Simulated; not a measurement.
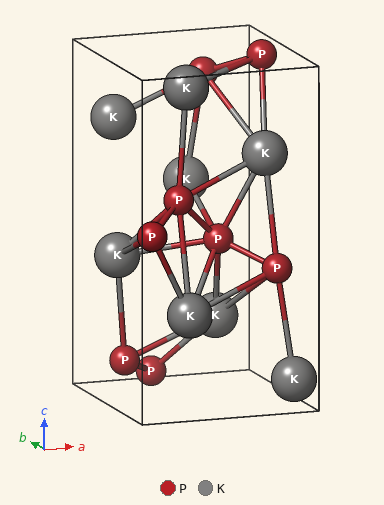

We look at a ball-and-stick model of the crystal slightly off an axis. The frame is the conventional unit cell; atoms at its boundary are shown with their periodic copies. Cell: a = 6.09 Å, b = 6.58 Å, c = 11.43 Å, α = 90.00°, β = 90.00°, γ = 90.00°.

Provenance: a structure as deposited in the Crystallography Open Database, scaled to 103.9 % of the listed volume; not relaxed. The program was used for an electronic-structure calculation on it.

Question: Give a description of the structure.

Answer: Chemical formula KP. The structure has P2_12_12_1 (No. 19) symmetry and a primitive orthorhombic lattice. The cell has 16 atoms, namely 8 K, 8 P.

Computational set-up: DFT, PAW plane waves, r2SCAN, E_cut = 500 eV, k-points about 0.26 Å⁻¹ apart, Methfessel-Paxton smearing of 0.12 eV, no spin polarisation.

Question: Is it conducting or gapped at this level?

Answer: A semiconductor at this level, with a gap of 1.41 eV on the k-mesh.

Question: What net charge does each kind of atom have (Bader)?

Answer: K +0.77 e; P -0.77 e.

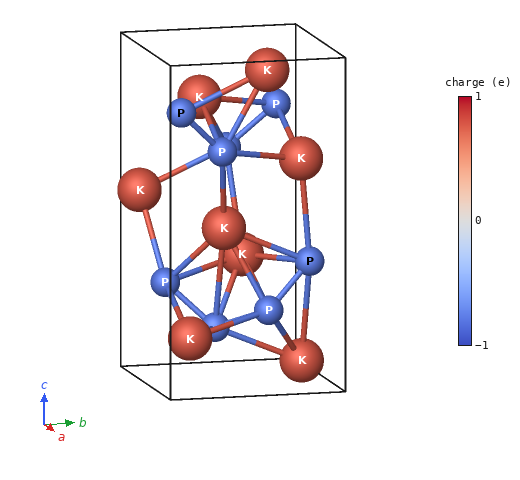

The atoms coloured by those charges. The run's cell of 16 atoms is drawn, so axes and origin can differ from the first picture.

Question: Is the structure in equilibrium?

Answer: No. The largest force is 0.39 eV/Å, on P. The pressure is -0.3 GPa, so the cell would contract.

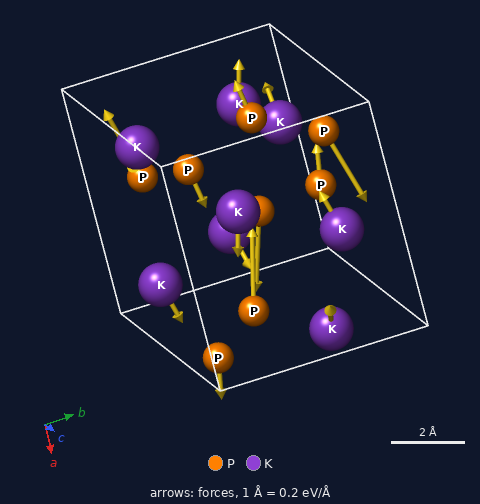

The forces as arrows. The run's cell of 16 atoms is drawn, so axes and origin can differ from the first picture.

Run time: the run behind this (16 atoms in its input) took 5.1 min (wall time) on one thread of Arm Neoverse V2, with a peak memory of 1.6 GiB. Command: `dft run input.yaml --threads 1 --pin off --max-ram 2560MiB --backend cpu --events-out ev --progress --plain --runs-dir out`. The host was shared with other jobs. The program was a development build.
